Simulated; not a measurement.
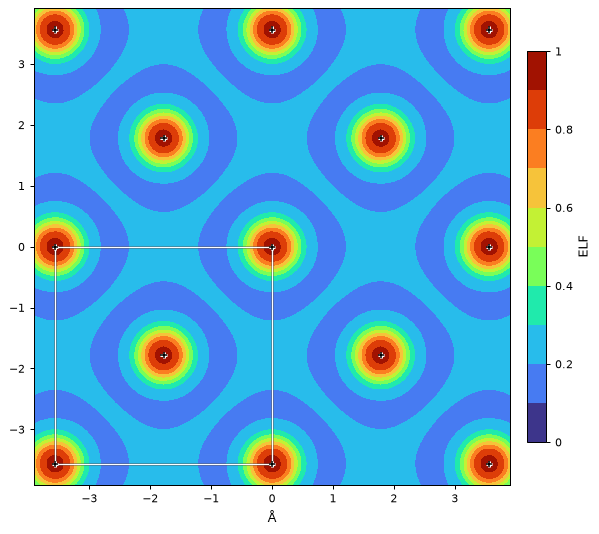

The ELF on a plane through atoms (crosses mark nuclei in the plane).

Method: DFT PBEsol, scalar-relativistic, plane waves, PAW.

Candidates:
A. Cu, a = 3.56 Å, b = 3.56 Å, c = 3.56 Å, α = 90.00°, β = 90.00°, γ = 90.00°. Space group Fm-3m; computed without spin polarisation.
B. YSb, a = 4.38 Å, b = 4.38 Å, c = 6.19 Å, α = 90.00°, β = 90.00°, γ = 90.00°. Space group I4mm; changed on purpose from its base cell (atom 1 (Y) moved by (+0.000, -0.150) A along [1 1 0] and z); not relaxed (largest force 0.7 eV/Å).

Q: Which candidate gave the map?

A: Candidate A: Cu on the (010) plane of the conventional cell, which holds Cu. Cu–Cu (2.52 Å): the ELF is about 0.20 at the midpoint: no shared electron pair shows on this line.

Timing: of two timed runs behind this, the shorter took 2.3 s of wall time and the longer 29 s, on 1 to 4 threads of Arm Neoverse V1 or Intel Xeon 6975P-C (Granite Rapids). The hosts were shared, and the program was a development build.
